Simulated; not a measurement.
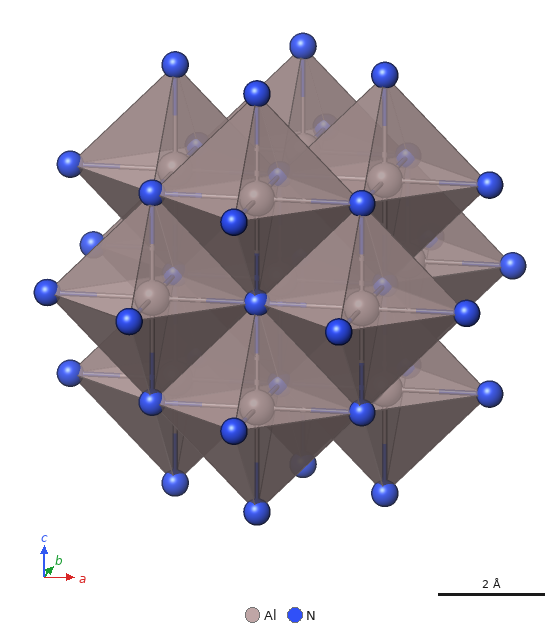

This is a symmetric starting cell of AlN. Style: polyhedral. Shown: the conventional cell (4 times the calculation's cell), slightly off an axis. Lengths and directions refer to the drawn axes.

Level of theory: DFT PBEsol, scalar-relativistic, plane waves, PAW. (plane-wave cutoff 420 eV; k-point mesh 10 × 10 × 10; occupations gaussian; smearing width 0.02 eV; no spin polarisation)

Now this is done to it. All lengths are scaled by −0.5 % (volume −1.6 %), the atoms keeping their fractional coordinates. No relaxation follows. The starting cell wasn't computed here and needn't be at equilibrium, so the pressure needn't be due to the change alone.

Input
```yaml
crystal:
  lattice:
    - [0.0, 2.0236129835, 2.0236129835]
    - [2.0236129835, 0.0, 2.0236129835]
    - [2.0236129835, 2.0236129835, 0.0]
  atoms:
    - { symbol: Al, position: [0.5, 0.5, 0.5] }
    - { symbol: "N", position: [0.0, 0.0, 0.0] }
basis:
  ecutwfc: 420
kpoints:
  mp_grid: { grid: [10, 10, 10] }
hamiltonian:
  xc: pbesol
scf:
  occupations: { method: gaussian, width: 0.02 }
output:
  forces: true
  stress: true
  eigenvalues: true
  populations: true
```

Launched with:
```bash
dft run input.yaml --threads 1 --pin off --max-ram 1331MiB --backend cpu --events-out ev --progress --plain --runs-dir out
```

> What is the effect?

The pressure is −0.4 GPa (not all of it need come from the change, since the unchanged cell can be under pressure at this level too). All forces vanish by symmetry. Among the bonded contacts that change: Al–N 2.035 → 2.024 Å. The space group stays Fm-3m (No. 225).

The PBEsol single point behind this (2 atoms in its input) took 1.9 s on one thread (processor not recorded). The program was a development build.
